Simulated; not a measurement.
## Ta: one change and its effect

System: Ta (1 atom in the cell).
Method of run 1: DFT r2SCAN, scalar-relativistic, plane waves, PAW, no spin polarisation.

The structure derives from an entry of the Crystallography Open Database. Text and figures count atoms from 1; the logs count them from 0 in places.

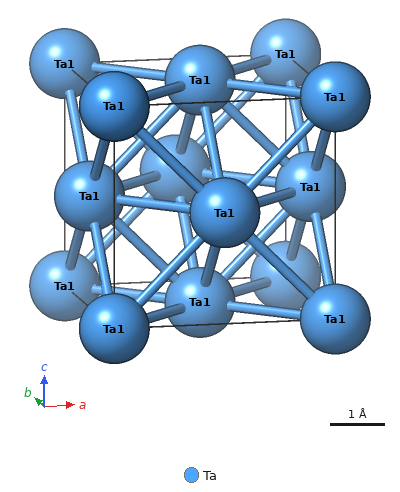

Figure 1. The input geometry (ball-and-stick view of the cell 4 times as large as that of the calculation, set on its symmetry axes, seen slightly off an axis; atoms are numbered from 1 in the order of the input). Near neighbours in the crystal (not all of them lie inside the picture): Ta has 12 Ta at 2.98 Å.

## Input file, run 1
```yaml
crystal:
  lattice:
    - [0.0, 2.11, 2.11]
    - [2.11, 0.0, 2.11]
    - [2.11, 2.11, 0.0]
  atoms:
    - { symbol: Ta, position: [0.0, 0.0, 0.0] }
basis:
  ecutwfc: 350.0
kpoints:
  mp_grid: { grid: [10, 10, 10] }
hamiltonian:
  xc: r2scan
scf:
  occupations: { method: gaussian, width: 0.15 }
output:
  forces: true
  stress: true
  eigenvalues: true
```

Launched with:
```bash
dft run input.yaml --threads 1 --pin off --max-ram 2560MiB --backend cpu --events-out ev --progress --plain --runs-dir out
```

Hardware: 1 thread of AMD EPYC (Zen 3), 189 GiB of memory available, shared host.

## Output, shortened to warnings, some set-up lines, iterations and results (run 1)
```
Warning: basis.ecutwfc = 350 eV is below the records' recommended 500 eV, and the density's cutoff is lower with it unless basis.ecutrho_ratio is high enough to keep the records' density cutoff: compare with a run at a higher cutoff
Basis set: ecut = 350 eV, 283 PW (Γ), exchange–correlation on 80×80×80 points (64 copies of the dense FFT grid, shifted against one another)
Symmetry: 48 space group operations
k-points: 47 of 1000
Initial density: superposition of atomic densities (neutral atoms: chi_scale 0, normalization atom), corrected by the library's trained network
[...]
SCF iter   1: F=—  HF=-9944.055093 eV  |F-HF|=—  |Δ(HF+E_count)|=         —  Δρ=5.61e-3  dr2=1.97e-3  dr2_τ=1.86e-2  ethr=1.77e-3  ⟨swp⟩=5.0  Hψ=2904  notcnv=0
SCF iter   2: F=—  HF=-9944.072310 eV  |F-HF|=—  |Δ(HF+E_count)|=   1.72e-2  Δρ=3.69e-3  dr2=9.71e-4  dr2_τ=2.30e-4  ethr=1.52e-5  ⟨swp⟩=2.3  Hψ=1157  notcnv=0
SCF iter   3: F=—  HF=-9944.073325 eV  |F-HF|=—  |Δ(HF+E_count)|=   1.02e-3  Δρ=1.15e-3  dr2=1.35e-4  dr2_τ=5.90e-5  ethr=7.47e-6  ⟨swp⟩=2.0  Hψ=756  notcnv=0
SCF iter   4: F=—  HF=-9944.073397 eV  |F-HF|=—  |Δ(HF+E_count)|=   7.21e-5  Δρ=3.91e-4  dr2=1.38e-5  dr2_τ=3.44e-6  ethr=1.04e-6  ⟨swp⟩=2.0  Hψ=737  notcnv=0
SCF iter   5: F=—  HF=-9944.073401 eV  |F-HF|=—  |Δ(HF+E_count)|=   4.40e-6  Δρ=1.40e-4  dr2=1.71e-6  dr2_τ=4.21e-7  ethr=1.06e-7  ⟨swp⟩=1.3  Hψ=541  notcnv=0
SCF iter   6: F=-9944.073402 eV  HF=-9944.073402 eV  |F-HF|=2.22e-9  |Δ(HF+E_count)|=   6.31e-7  Δρ=7.49e-6  dr2=5.75e-9  dr2_τ=1.21e-10  ethr=7.69e-10  ⟨swp⟩=3.9  Hψ=2079  …
SCF 1 converged in 6 iterations: F = -9944.073402 eV  dr2 = 5.75e-9
SCF converged after 6 iterations
Free energy (F): -9944.073402 eV
Harris-Foulkes:  -9944.073402 eV  (|F-HF|=2.22e-9)
Internal energy: -9944.062668 eV  (E = F + TS)
E sigma→0 (E₀):  -9944.068035 eV
Entropy (-TS):   -0.010734 eV (-10.734 meV/atom)
Fermi energy:    18.037629 eV
--- Per-component energies (eV) ---
  E_band       = -128.201560
  E_kinetic    = 365.670001
  E_local      = -571.393607  (includes V_loc(G=0)·N_el)
  E_nonlocal   = 14.269554
  E_hartree    = 196.688481
  E_xc         = -203.962537
  E_vxc        = -221.286203  (∫ρ·V_xc dr)
  E_paw        = -8422.606368  (= ΣΔE_a)
  E_vpaw       = -119.934531  (= ΣTr[D̂ρ^β])
  E_aug_tail   = 0.000321  (compensation charges beyond the density's cutoff)
  E_vtau       = 11.096884  (kinetic-family band-sum trace: ∫τ·v_τ [+ j·A + Jᵃ·Aᵃ] dr)
  E_ewald      = -1321.972233
  E_core_change = -0.756280  (= ΣΔE_core)
  E_smearing   = -0.010734  (= −TS)
  E_closure    = 0.000000  (closes the sum)
  Σ components = -9944.073402   (vs F -9944.073402, Δ=0.00e0)
--- Forces (eV/Å), atoms counted from 1 ---
  atom   1  Ta    -0.00000000     0.00000000    -0.00000000
  max |Σ_I F_I| component: 2.77e-32 eV/Å
--- Stress (GPa, compression-positive) ---
       -2.273199      -0.000000      -0.000000
       -0.000000      -2.273199       0.000000
        0.000000       0.000000      -2.273199
  P = ⅓ Tr σ = -2.2732 GPa (-22.732 kbar)
```

Run 2 used a changed input.

## The two runs side by side

| quantity | run 1 | run 2 |
| --- | --- | --- |
| outcome | converged | converged |
| free energy per atom (eV) | −9944.0734 | −9944.0738 |
| energy per atom, smearing taken to zero (eV) | −9944.0680 | −9944.0676 |
| gap on the mesh (eV) | 0.00 | 0.00 |
| pressure (GPa) | −2.27 | −1.78 |
| largest force (eV/Å) | 0.000 | 0.000 |
| SCF iterations | 6 | 6 |
| irreducible k-points | 47 | 72 |
| plane waves at Γ | 283 | 283 |
| wall time (shared host) | 3 s | 4.8 s |

Which change of the input explains these differences?

The change (lines with − go, lines with + come):
```diff
-  mp_grid: { grid: [10, 10, 10] }
+  mp_grid: { grid: [12, 12, 12] }
```

The free energy of run 2 is 0.44 meV per atom lower, which measures how much it depends on this numerical setting. The pressure goes from −2.27 to −1.78 GPa. The number of SCF iterations is the same. The irreducible k-points go from 47 to 72. On the same kind of shared host run 2 took about 1.6 times as long.

## Output, shortened to warnings, some set-up lines, iterations and results (run 2)
```
Warning: basis.ecutwfc = 350 eV is below the records' recommended 500 eV, and the density's cutoff is lower with it unless basis.ecutrho_ratio is high enough to keep the records' density cutoff: compare with a run at a higher cutoff
Basis set: ecut = 350 eV, 283 PW (Γ), exchange–correlation on 80×80×80 points (64 copies of the dense FFT grid, shifted against one another)
Symmetry: 48 space group operations
k-points: 72 of 1728
Initial density: superposition of atomic densities (neutral atoms: chi_scale 0, normalization atom), corrected by the library's trained network
[...]
SCF iter   1: F=—  HF=-9944.055272 eV  |F-HF|=—  |Δ(HF+E_count)|=         —  Δρ=5.80e-3  dr2=2.18e-3  dr2_τ=1.88e-2  ethr=1.77e-3  ⟨swp⟩=5.0  Hψ=4476  notcnv=0
SCF iter   2: F=—  HF=-9944.072720 eV  |F-HF|=—  |Δ(HF+E_count)|=   1.74e-2  Δρ=3.80e-3  dr2=1.04e-3  dr2_τ=2.37e-4  ethr=1.68e-5  ⟨swp⟩=2.4  Hψ=1781  notcnv=0
SCF iter   3: F=—  HF=-9944.073743 eV  |F-HF|=—  |Δ(HF+E_count)|=   1.02e-3  Δρ=1.27e-3  dr2=1.53e-4  dr2_τ=7.13e-5  ethr=8.02e-6  ⟨swp⟩=2.0  Hψ=1159  notcnv=0
SCF iter   4: F=—  HF=-9944.073832 eV  |F-HF|=—  |Δ(HF+E_count)|=   8.91e-5  Δρ=4.24e-4  dr2=1.59e-5  dr2_τ=3.54e-6  ethr=1.18e-6  ⟨swp⟩=2.0  Hψ=1125  notcnv=0
SCF iter   5: F=—  HF=-9944.073838 eV  |F-HF|=—  |Δ(HF+E_count)|=   6.37e-6  Δρ=1.36e-4  dr2=1.63e-6  dr2_τ=3.56e-7  ethr=1.22e-7  ⟨swp⟩=1.6  Hψ=944  notcnv=0
SCF iter   6: F=-9944.073839 eV  HF=-9944.073839 eV  |F-HF|=1.52e-9  |Δ(HF+E_count)|=   6.05e-7  Δρ=7.42e-6  dr2=5.13e-9  dr2_τ=1.49e-10  ethr=7.69e-10  ⟨swp⟩=4.0  Hψ=3208  …
SCF 1 converged in 6 iterations: F = -9944.073839 eV  dr2 = 5.13e-9
SCF converged after 6 iterations
Free energy (F): -9944.073839 eV
Harris-Foulkes:  -9944.073839 eV  (|F-HF|=1.52e-9)
Internal energy: -9944.061444 eV  (E = F + TS)
E sigma→0 (E₀):  -9944.067642 eV
Entropy (-TS):   -0.012395 eV (-12.395 meV/atom)
Fermi energy:    17.982480 eV
--- Per-component energies (eV) ---
  E_band       = -128.247286
  E_kinetic    = 365.640787
  E_local      = -571.291336  (includes V_loc(G=0)·N_el)
  E_nonlocal   = 14.248898
  E_hartree    = 196.630128
  E_xc         = -203.969629
  E_vxc        = -221.289112  (∫ρ·V_xc dr)
  E_paw        = -8422.592100  (= ΣΔE_a)
  E_vpaw       = -119.908932  (= ΣTr[D̂ρ^β])
  E_aug_tail   = 0.000321  (compensation charges beyond the density's cutoff)
  E_vtau       = 11.092520  (kinetic-family band-sum trace: ∫τ·v_τ [+ j·A + Jᵃ·Aᵃ] dr)
  E_ewald      = -1321.972233
  E_core_change = -0.756280  (= ΣΔE_core)
  E_smearing   = -0.012395  (= −TS)
  E_closure    = 0.000000  (closes the sum)
  Σ components = -9944.073839   (vs F -9944.073839, Δ=0.00e0)
--- Forces (eV/Å), atoms counted from 1 ---
  atom   1  Ta    -0.00000000     0.00000000     0.00000000
  max |Σ_I F_I| component: 3.39e-32 eV/Å
--- Stress (GPa, compression-positive) ---
       -1.784203       0.000000      -0.000000
        0.000000      -1.784203      -0.000000
       -0.000000      -0.000000      -1.784203
  P = ⅓ Tr σ = -1.7842 GPa (-17.842 kbar)
```

For both runs: Warnings: the cutoff is below the recommended one. Spin–orbit coupling is left out, which matters for Ta.
